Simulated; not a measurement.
System: diamond-type Ge, space group Fd-3m, 2 atoms in the primitive cell, volume scaled by a factor 0.96; cubic a = 5.581 Å. Run without spin-orbit coupling: PBEsol with D4 dispersion, built-in PAW, 8×8×8 k mesh, 420 eV cutoff, Fermi-Dirac smearing of 0.05 eV. Run with it: PBEsol, built-in PAW, 8×8×8 k mesh, 420 eV cutoff, Fermi-Dirac smearing of 0.05 eV. Neither carries moments.

Without spin-orbit coupling the direct gaps are 0.36 eV at Γ and 1.72 eV at L.

> What does spin-orbit coupling change near the gap?

The threefold valence top at Γ (six states with spin) splits into a fourfold level on top and a twofold one 0.30 eV below it, the split-off level. The vertical gap goes from 0.36 to 0.26 eV at Γ and from 1.72 to 1.62 eV at L. A third of the splitting is 0.10 eV, which accounts for the change at Γ: the fourfold level rises by about that much. The smallest gap over all k points computed narrows from 0.24 eV (valence top at Γ, conduction bottom at L) to 0.14 eV.

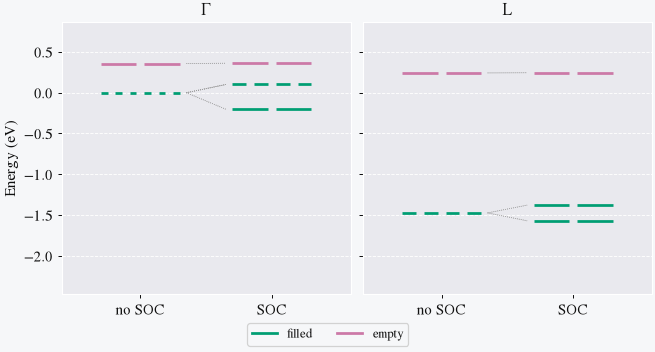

Levels at Γ and L, each bar one state with spin counted. Zero is the valence top without spin-orbit coupling, and the two sets are aligned on the mean of the six top valence states at Γ.

The PAW data sets were made with another functional. LDA, GGA and most meta-GGA functionals understate gaps.

Wall times with 2 atoms in the input: PBEsol+D4 single point, 0.71 s on 2 threads of Intel Xeon at 2.8 GHz (Skylake/Cascade Lake); PBEsol single point with spin-orbit coupling, 3.6 s on 2 threads of Arm Neoverse V1. The times give a sense of scale, and aren't a controlled comparison. The hosts were shared with other jobs. The program was a development build.
